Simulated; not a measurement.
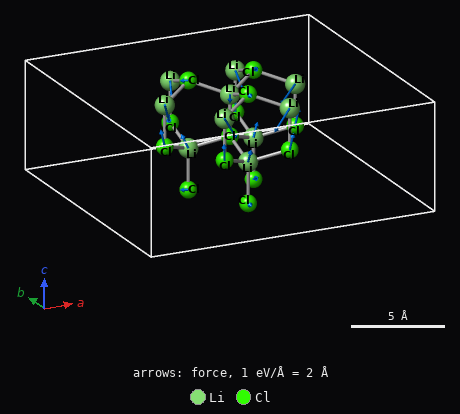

Starting geometry of a wire of composition LiCl with the computed forces as blue arrows. A ball-and-stick model of the cell of the calculation, with the vacuum cut short, seen from a free direction.

Case: wire along [0 0 1], 20 atoms a period.

These are results of DFT PBE, scalar-relativistic, plane waves, PAW, not measurements. Settings: plane-wave cutoff 420 eV; k-point mesh 1 × 1 × 5; occupations gaussian; smearing width 0.05 eV; collinear spin; cell relaxed at fixed a, b, alpha, beta, gamma; force threshold 0.02 eV/Å; at most 45 steps.

**Is this structure relaxed? If not, where do the atoms go?**

It isn't relaxed: the largest force vector, on Li atoms, is 0.80 eV/Å. The final displacements have little in common with the starting forces (cosine between the two patterns −0.02). Over 17 accepted moves (20 points after the start) the energy falls by 3.437 eV per cell of the calculation. Largest force component: 0.67 eV/Å at the start, 0.0021 eV/Å at the end. The line search rejected the trial steps at points 10, 16 of the run, counted from 0. The SCF was repeated once at an unchanged geometry on a basis and grid sized afresh for the cell, which shifted the energy by 1.2 meV per cell of the calculation at most. The largest moves relative to the structure's centre, 1.24 Å, are those of Cl atoms. By element the largest moves are Cl 1.24 Å, Li 1.17 Å. Along the periodic axis the drawn cell goes c 6.289 → 4.515 Å (−28.2 %). Among the contacts that change: Cl–Li 3.896 → 2.258 Å, Cl–Li 3.896 → 2.300 Å, Cl–Li 3.896 → 2.340 Å, Cl–Li 2.388 → 3.406 Å. New near contacts form: Cl–Li (3.90 → 2.26 Å), Cl–Li (3.90 → 2.30 Å), Cl–Li (3.90 → 2.34 Å). Near contacts open: Cl–Li (2.39 → 3.40 Å), Cl–Li (2.39 → 3.41 Å). Bond angles that change, for instance: Li–Cl–Li 108.3° → 81.1°, Cl–Li–Cl 108.3° → 89.9°, Li–Cl–Li 110.6° → 126.6°. The program noted that the starting moments weren't kept. The run took 6.9 min on 4 threads of Intel(R) Xeon(R) Platinum 8559C (Emerald Rapids), with other jobs on the host, peak memory 3 GiB.
